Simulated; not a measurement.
# Molecular dynamics of Mg₈CuO₈ (charge +1) (part 5 of 5)

The same run, continued: Mg₈CuO₈ (defect cell, 17 atoms in the cell, total charge +1); DFT PBE, scalar-relativistic, plane waves, PAW, PAW set soft_1, no spin polarisation; cutoff 420 eV, 2×2×2 k-mesh, Fermi–Dirac smearing of 0.05 eV. The structure derives from an entry of the Crystallography Open Database. It belongs to a series of runs on one base structure; here: dynamics from the start.

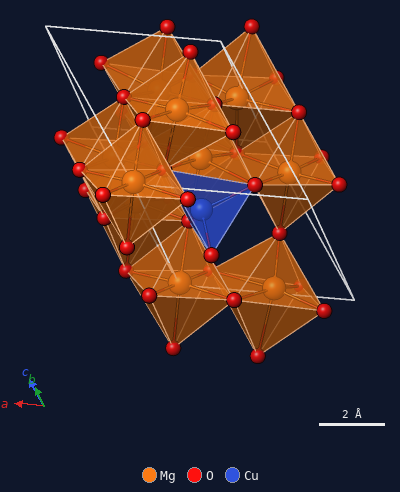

**Figure 1.** The geometry at step 164 of the log (polyhedral view of the cell of the calculation, seen at an oblique angle; polyhedra are completed across the faces of the cell).

Trajectory as extended XYZ, continued
```
17
Lattice="0.0000 4.0170 4.0170 4.0170 0.0000 4.0170 4.0170 4.0170 0.0000" Properties=species:S:1:pos:R:3:forces:R:3 step=147 time_fs=220.5 energy=-26575.82353 temperature=959.0
Mg   -0.0419   -0.0646   -0.1145    0.7354  -0.2931   1.0062
O     2.0867    2.1147    1.9723   -1.4437  -2.9128  -0.0826
Mg    2.0098    2.0149   -0.0549   -0.3154  -0.7994   0.0058
O     4.0186    3.8548    2.0524   -0.0081   3.2139  -1.5616
Mg    1.8677    0.2607    2.1636   -1.5595   0.4020  -0.2277
O     4.0685    1.8929    3.8582   -0.8138   0.9875   2.3598
Mg    4.0527    2.0517    1.9448   -0.2286  -1.9912  -0.6870
O     6.0571    4.0195    4.0170   -0.3471  -1.8652  -0.1830
Mg    0.0134    1.7916    2.0631    2.1339  -1.7217   0.4584
O     1.8377    4.0102    3.8929    2.0361  -0.0012   1.7028
Mg    2.0021    3.9173    1.9979    0.9535   1.7897  -0.0207
O     3.9761    5.9774    3.9174    0.5885  -0.1420   0.8196
Mg    2.0230    1.7980    3.9796   -1.6562   2.3082  -1.1013
O     4.2003    4.0986    6.0330   -0.9211   0.8251  -0.1455
Mg    4.0848    4.0369    3.8989    2.2793   1.9441  -1.9660
O     5.9447    5.9466    5.9844    0.9698  -0.7578   0.4357
Cu    3.0235    3.1520    5.1599   -2.4032  -0.9862  -0.8128
17
Lattice="0.0000 4.0170 4.0170 4.0170 0.0000 4.0170 4.0170 4.0170 0.0000" Properties=species:S:1:pos:R:3:forces:R:3 step=151 time_fs=226.5 energy=-26575.63287 temperature=867.8
Mg   -0.0484   -0.0195   -0.0855    1.4757  -1.0513   0.1613
O     2.0878    2.1358    1.9761   -1.3999  -3.5391   0.1583
Mg    2.0864    2.0512    0.0194   -1.4992  -1.7668  -1.1633
O     4.0412    3.8197    2.0095   -0.5263   4.1056  -1.1440
Mg    1.8331    0.2353    2.1724   -0.3542   0.3759  -0.6070
O     3.9871    1.9098    3.9047    0.7035   0.3738   1.6012
Mg    4.0346    2.0501    1.9979    0.3623  -3.0053  -0.7811
O     6.0313    3.9713    4.0132    0.0430  -0.4555  -0.3628
Mg    0.0308    1.7972    2.0297    2.1897  -1.6231   0.7680
O     1.8708    4.0222    3.8548    1.3518   0.2444   1.8629
Mg    2.0154    3.9505    1.9416    0.6161   1.4445   1.1089
O     3.9998    5.9220    3.8791    0.7138   1.4167   1.4220
Mg    2.0007    1.7997    4.0022   -2.0776   1.6712  -1.5611
O     4.2041    4.0480    6.0230   -0.7020   1.6288   0.6559
Mg    4.0659    4.0827    3.8971    1.8189   0.8061  -2.1260
O     5.9546    5.9405    6.0064    0.4709  -0.6596   0.5701
Cu    3.0242    3.1348    5.1383   -3.1865   0.0338  -0.5633
17
Lattice="0.0000 4.0170 4.0170 4.0170 0.0000 4.0170 4.0170 4.0170 0.0000" Properties=species:S:1:pos:R:3:forces:R:3 step=155 time_fs=232.5 energy=-26575.99273 temperature=1039.3
Mg   -0.0347    0.0111   -0.0542    1.5455  -1.2276  -0.8089
O     2.0599    2.0844    1.9834   -0.6242  -1.6755   0.4309
Mg    2.1426    2.0627    0.0774   -1.7946  -2.3473  -2.0414
O     4.0518    3.8672    1.9422   -1.3364   1.5589  -0.4187
Mg    1.7942    0.2144    2.1728    1.3697  -0.4139  -0.6606
O     3.9204    1.9341    3.9837    1.8427  -0.6465  -0.3753
Mg    4.0213    2.0087    2.0404    0.6498  -1.5850  -0.3547
O     6.0064    3.9134    4.0020    0.3888   1.1380  -0.3556
Mg    0.0782    1.7815    2.0067    1.1496   0.1102   0.6102
O     1.9325    4.0396    3.8555    0.2210   0.5248   1.0313
Mg    2.0370    4.0028    1.9008   -0.0821  -0.1427   1.9096
O     4.0381    5.8976    3.8707    0.2901   2.9622   1.5180
Mg    1.9497    1.8251    4.0030   -1.5335   0.7500  -1.5590
O     4.1928    4.0314    6.0265   -0.2936   1.6216   1.0473
Mg    4.0723    4.1383    3.8665    0.6562  -1.6126  -0.9202
O     5.9746    5.9208    6.0406   -0.1294  -0.1311   0.5344
Cu    3.0081    3.1178    5.1140   -2.3196   1.1165   0.4126
17
Lattice="0.0000 4.0170 4.0170 4.0170 0.0000 4.0170 4.0170 4.0170 0.0000" Properties=species:S:1:pos:R:3:forces:R:3 step=160 time_fs=240.0 energy=-26575.83937 temperature=966.1
Mg    0.0116    0.0253   -0.0325    0.7012  -1.1041  -1.6629
O     2.0108    1.9757    2.0047    1.1689   1.1132   0.2530
Mg    2.1774    2.0322    0.1093   -1.6449  -1.4862  -2.1999
O     4.0256    3.9666    1.8503   -1.1686  -1.7266   1.3539
Mg    1.7732    0.1777    2.1613    1.9739  -1.6606  -0.1312
O     3.8936    1.9433    4.0665    2.3786  -1.2941  -2.4117
Mg    4.0171    1.9284    2.0863    0.5030   0.6187  -0.1933
O     5.9868    3.8754    3.9790    0.4576   1.7320   0.2314
Mg    0.1567    1.7685    1.9900   -1.0167   2.7001   0.4341
O     2.0142    4.0777    3.8841   -0.9150   0.6984  -0.4030
Mg    2.0615    4.0633    1.8868   -0.8011  -1.7416   1.6086
O     4.0895    5.9533    3.9052   -1.5047   2.2298   1.1138
Mg    1.8606    1.8711    3.9743    1.1692  -0.0773  -0.8656
O     4.1698    4.0557    6.0603   -0.0919   0.2714   0.4630
Mg    4.0919    4.1754    3.8117   -0.4785  -2.5433   0.4446
O     5.9953    5.8959    6.0986   -0.4709   1.1454   0.1951
Cu    2.9716    3.1049    5.0878   -0.2603   1.1248   1.7703
17
Lattice="0.0000 4.0170 4.0170 4.0170 0.0000 4.0170 4.0170 4.0170 0.0000" Properties=species:S:1:pos:R:3:forces:R:3 step=164 time_fs=246.0 energy=-26575.54583 temperature=825.0
Mg    0.0607    0.0189   -0.0399   -0.2654  -0.8602  -1.2079
O     1.9963    1.9095    2.0279    2.2143   2.1568  -0.2201
Mg    2.1787    1.9839    0.1003   -1.4500   0.4494  -1.4715
O     3.9770    4.0123    1.8062    0.1705  -2.1849   2.5128
Mg    1.7859    0.1244    2.1498    0.4796  -1.2929   0.7310
O     3.9280    1.9224    4.0799    1.7247  -0.2115  -2.0867
Mg    4.0218    1.8718    2.1194    0.1542   2.2425  -0.5704
O     5.9819    3.8856    3.9653    0.2664   1.3688   0.8582
Mg    0.2062    1.7967    1.9839   -2.2698   2.8374   0.4448
O     2.0600    4.1237    3.9004   -1.1494  -0.0208  -0.9426
Mg    2.0693    4.0864    1.9014   -1.0266  -1.9992   0.6618
O     4.0977    6.0521    3.9604   -2.6152  -0.0828   0.4956
Mg    1.8046    1.9074    3.9366    3.1828  -0.8245  -0.2416
O     4.1489    4.0835    6.0991    0.0429  -1.4607  -0.5858
Mg    4.1018    4.1664    3.7730   -0.6285  -1.3963   0.8989
O     6.0014    5.9009    6.1499   -0.3997   1.6866  -0.3860
Cu    2.9400    3.1011    5.0764    1.5693  -0.4078   1.1097
17
Lattice="0.0000 4.0170 4.0170 4.0170 0.0000 4.0170 4.0170 4.0170 0.0000" Properties=species:S:1:pos:R:3:forces:R:3 step=168 time_fs=252.0 energy=-26575.50577 temperature=805.1
Mg    0.1060    0.0008   -0.0630   -1.1401  -0.1055   0.4265
O     2.0266    1.8875    2.0462    1.5101   1.6934  -0.7534
Mg    2.1593    1.9421    0.0709   -1.2191   2.4815  -0.2109
O     3.9322    4.0134    1.8142    1.4895  -1.0315   2.3070
Mg    1.8050    0.0547    2.1490   -1.3436   0.6706   1.7906
O     3.9993    1.8972    4.0502    0.7122   1.0918  -0.5299
Mg    4.0289    1.8461    2.1438   -0.1436   2.9261  -1.3817
O     5.9827    3.9255    3.9697    0.0138   0.9872   1.1721
Mg    0.2251    1.8634    1.9842   -1.8630   1.1444   0.5639
O     2.0818    4.1675    3.8976   -0.8814  -1.6637  -0.7339
Mg    2.0628    4.0819    1.9255   -0.9210  -1.3550  -0.2486
O     4.0544    6.1496    4.0263   -1.0277  -2.2355  -0.2018
Mg    1.7906    1.9320    3.8952    2.4280  -1.4878   0.2765
O     4.1291    4.0811    6.1252    0.2699  -2.2386  -1.5327
Mg    4.1031    4.1371    3.7467   -0.3922  -0.3358   1.0555
O     5.9988    5.9405    6.1924   -0.2696   1.0860  -1.1962
Cu    2.9167    3.0951    5.0706    2.7778  -1.6277  -0.8030
17
Lattice="0.0000 4.0170 4.0170 4.0170 0.0000 4.0170 4.0170 4.0170 0.0000" Properties=species:S:1:pos:R:3:forces:R:3 step=172 time_fs=258.0 energy=-26575.56611 temperature=834.6
Mg    0.1356   -0.0186   -0.0806   -1.6216   0.8485   1.6970
O     2.0878    1.9015    2.0485   -0.3148   0.7821  -1.0943
Mg    2.1227    1.9340    0.0383   -0.7967   2.9196   0.9061
O     3.9179    3.9923    1.8703    1.8434   0.2789   0.9525
Mg    1.8066   -0.0059    2.1728   -1.8368   2.3042   1.9861
O     4.0864    1.8940    4.0088   -0.1894   1.4215   0.9599
Mg    4.0341    1.8602    2.1485   -0.1932   1.9068  -2.1900
O     5.9841    3.9869    3.9987   -0.0199   0.5791   1.0035
Mg    0.2188    1.9460    1.9929   -0.3166  -0.9457   0.9868
O     2.0844    4.1767    3.8793   -0.6033  -2.3887  -0.2902
Mg    2.0436    4.0583    1.9465   -0.3310  -0.4568  -0.7971
O     3.9896    6.2000    4.0877    1.1677  -3.4392  -0.9078
Mg    1.8102    1.9360    3.8578    0.6528  -1.6227   0.7512
O     4.1152    4.0337    6.1199    0.5431  -1.0562  -1.4588
Mg    4.0988    4.1028    3.7359   -0.1805   0.5465   1.4266
O     5.9902    6.0024    6.2096   -0.2340  -0.2445  -1.5998
Cu    2.9079    3.0809    5.0606    2.4307  -1.4334  -2.3316
17
Lattice="0.0000 4.0170 4.0170 4.0170 0.0000 4.0170 4.0170 4.0170 0.0000" Properties=species:S:1:pos:R:3:forces:R:3 step=176 time_fs=264.0 energy=-26575.73594 temperature=915.9
Mg    0.1425   -0.0268   -0.0753   -1.6607   1.0081   1.7683
O     2.1429    1.9327    2.0282   -1.7587  -0.0116  -0.8235
Mg    2.0753    1.9652    0.0176    0.2009   1.4040   1.1918
O     3.9416    3.9763    1.9463    0.9992   1.0741  -0.8859
Mg    1.7841   -0.0353    2.2232   -0.3987   2.5445   0.6946
O     4.1691    1.9201    3.9862   -1.1862   0.8768   1.3036
Mg    4.0369    1.9011    2.1229    0.0043   0.4488  -2.1078
O     5.9858    4.0600    4.0487    0.2974  -0.2993   0.3722
Mg    0.2075    2.0154    2.0159    0.8070  -2.7091   1.4635
O     2.0733    4.1377    3.8544   -0.6334  -1.1856  -0.0238
Mg    2.0201    4.0280    1.9567    0.5546   0.2982  -0.7509
O     3.9477    6.1790    4.1295    2.0470  -2.8662  -1.5757
Mg    1.8401    1.9176    3.8307   -0.3952  -0.9797   0.8493
O     4.1130    3.9648    6.0851    0.7310   0.9854  -0.1712
Mg    4.0918    4.0763    3.7458   -0.1309   1.3987   2.1210
O     5.9765    6.0589    6.1938   -0.2329  -1.5506  -1.0374
Cu    2.9118    3.0593    5.0384    0.7556  -0.4364  -2.3882
17
Lattice="0.0000 4.0170 4.0170 4.0170 0.0000 4.0170 4.0170 4.0170 0.0000" Properties=species:S:1:pos:R:3:forces:R:3 step=180 time_fs=270.0 energy=-26575.74585 temperature=921.3
Mg    0.1261   -0.0212   -0.0455   -1.2699   0.6370   1.1512
O     2.1618    1.9640    1.9908   -2.0463  -0.6403  -0.0706
Mg    2.0315    2.0164    0.0132    1.6704  -0.2791   0.7321
O     3.9859    3.9827    2.0041   -0.4449   1.2612  -2.0292
Mg    1.7570   -0.0295    2.2830    1.9156   1.6608  -1.0593
O     4.2258    1.9647    3.9900   -2.2927   0.0272   0.5886
Mg    4.0397    1.9490    2.0684    0.1504  -0.5302  -0.9673
O     5.9942    4.1255    4.1063    0.7583  -1.7591  -0.5610
Mg    0.2062    2.0473    2.0591    0.7002  -3.4259   1.3777
O     2.0482    4.0734    3.8285   -0.8346   0.3058   0.0742
Mg    2.0042    4.0017    1.9569    1.1690   0.8880  -0.0842
O     3.9482    6.0976    4.1373    1.6737  -1.1989  -2.0646
Mg    1.8651    1.8861    3.8153   -0.7139   0.4394   0.5405
O     4.1257    3.9164    6.0465    0.3759   2.4328   1.0635
Mg    4.0828    4.0696    3.7853   -0.0575   1.9913   2.1302
O     5.9579    6.0835    6.1564   -0.0964  -1.9553   0.0342
Cu    2.9200    3.0350    5.0039   -0.6572   0.1453  -0.8560
```

The run was set up as follows.

The input
```yaml
crystal:
  lattice:
    - [0.0, 4.017, 4.017]
    - [4.017, 0.0, 4.017]
    - [4.017, 4.017, 0.0]
  atoms:
    - { symbol: Mg, position: [-0.00111949, -0.00036702, 0.00062138] }
    - { symbol: O, position: [0.24686637, 0.2476236, 0.2566646] }
    - { symbol: Mg, position: [-0.00111453, -0.00035178, 0.50039137] }
    - { symbol: O, position: [0.24689223, 0.24764258, 0.74836172] }
    - { symbol: Mg, position: [0.04773338, 0.48344947, -0.0158246] }
    - { symbol: O, position: [0.22470642, 0.75788347, 0.25848851] }
    - { symbol: Mg, position: [-0.00111636, 0.4999614, 0.50033234] }
    - { symbol: O, position: [0.24681295, 0.75601642, 0.74833234] }
    - { symbol: Mg, position: [0.48264725, 0.048614, -0.01585829] }
    - { symbol: O, position: [0.75712018, 0.22555376, 0.25843596] }
    - { symbol: Mg, position: [0.49925461, -0.00037988, 0.50032088] }
    - { symbol: O, position: [0.75530357, 0.24754506, 0.74831601] }
    - { symbol: Mg, position: [0.48250159, 0.48322586, -0.01613003] }
    - { symbol: O, position: [0.75689907, 0.7576112, 0.25830177] }
    - { symbol: Mg, position: [0.48257485, 0.48332402, 0.54967083] }
    - { symbol: O, position: [0.75697423, 0.75767525, 0.72652557] }
    - { symbol: Cu, position: [0.62345867, 0.62440938, 0.12564113] }
total_charge: 1
basis:
  ecutwfc: 420.0
kpoints:
  mp_grid: { grid: [2, 2, 2] }
hamiltonian:
  xc: pbe
  pseudopotentials: { kind: paw, paw: { folder: soft_1 } }
scf:
  occupations: { method: fermi_dirac, width: 0.05 }
  lower_state_search: "off"
md:
  timestep: 1.5
  n_steps: 180
  ensemble: nve
  temperature: 1800.0
  initial_velocities: maxwell_boltzmann
  seed: 309150
```

Launch command:
```bash
dft run input.yaml --threads 1 --pin off --max-ram 3072MiB --backend cpu --events-out ev --progress --plain --runs-dir out
```

Results in brief

```tsv
quantity	value
outcome	finished
mean temperature over the second half	883 K
trajectory	180 steps, 270 fs
ensemble	nve
temperature in the input	1800.0 K
time step	1.5 fs
electrons treated	146
potential energy (free energy of the electrons) (last step)	−26575.7458 eV
Fermi energy (last step)	15.223 eV
largest force (length of the vector) (last step)	3.758 eV/Å
hardware	1 thread of Arm Neoverse V2, 24 GiB of memory available, shared host
wall time	11 min
peak memory	0.47 GiB
```

Notes

The cell is charged and computed with a neutralising background, so its energy and pressure depend on the cell and aren't those of a real crystal. The run has no spin polarisation, so a magnetic state may lie lower. The k-point mesh is coarse for a cell of this size, so the results may not be converged. So short a trajectory is not equilibrated.
